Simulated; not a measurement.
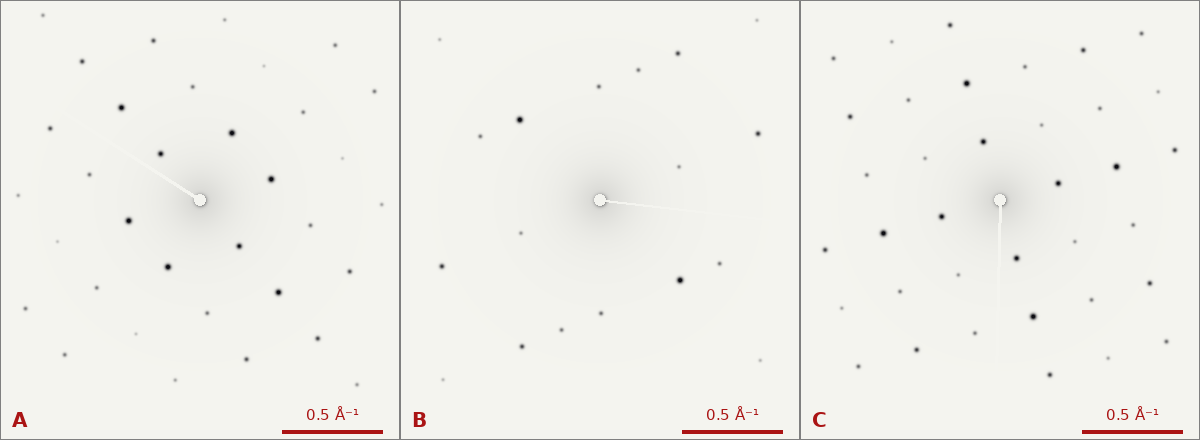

The patterns are kinematic simulations for 120 kV electrons (no multiple scattering; isotropic B = 0.5 Å²).

All three come from Si, space group Ia-3 (No. 206), a = 6.60 Å. Structure: the end point of a relaxation with DFT, PBEsol, plane waves (420 eV) with PAW, scalar-relativistic.

```cif
data_structure
_symmetry_space_group_name_H-M 'Ia-3'
_symmetry_Int_Tables_number 206
_cell_length_a 6.6000
_cell_length_b 6.6000
_cell_length_c 6.6000
_cell_angle_alpha 90.000
_cell_angle_beta 90.000
_cell_angle_gamma 90.000
_cell_volume 287.50
loop_
_atom_site_label
_atom_site_type_symbol
_atom_site_symmetry_multiplicity
_atom_site_Wyckoff_symbol
_atom_site_fract_x
_atom_site_fract_y
_atom_site_fract_z
_atom_site_occupancy
Si1 Si 16 c 0.10240 0.10240 0.10240 1
```

Assign the zone axes [001], [210], [211] to A, B and C.

Answer. A is [210]: centred rectangular net of 0 0 2 at d = 3.30 Å and 1 -2 1 at d = 2.69 Å, at 65.9°. B is [211]: rectangular net of 0 1 -1 (itself extinct) at d = 4.67 Å and -2 2 2 (itself too weak to see) at d = 1.91 Å, at 90.0°. C is [001]: square net of 2 0 0 at d = 3.30 Å and 0 2 0 at d = 3.30 Å, at 90.0°.

Timing: the PBEsol relaxation behind this (8 atoms in its input) took 2.5 s of wall time on 4 threads of Arm Neoverse V1, with a peak memory of 0.43 GiB. Launch command: `dft run input.yaml --threads 4 --pin off --max-ram 8192MiB --backend cpu --events-out ev --progress --plain --runs-dir out`. The host was shared with other jobs. The program was a development build.
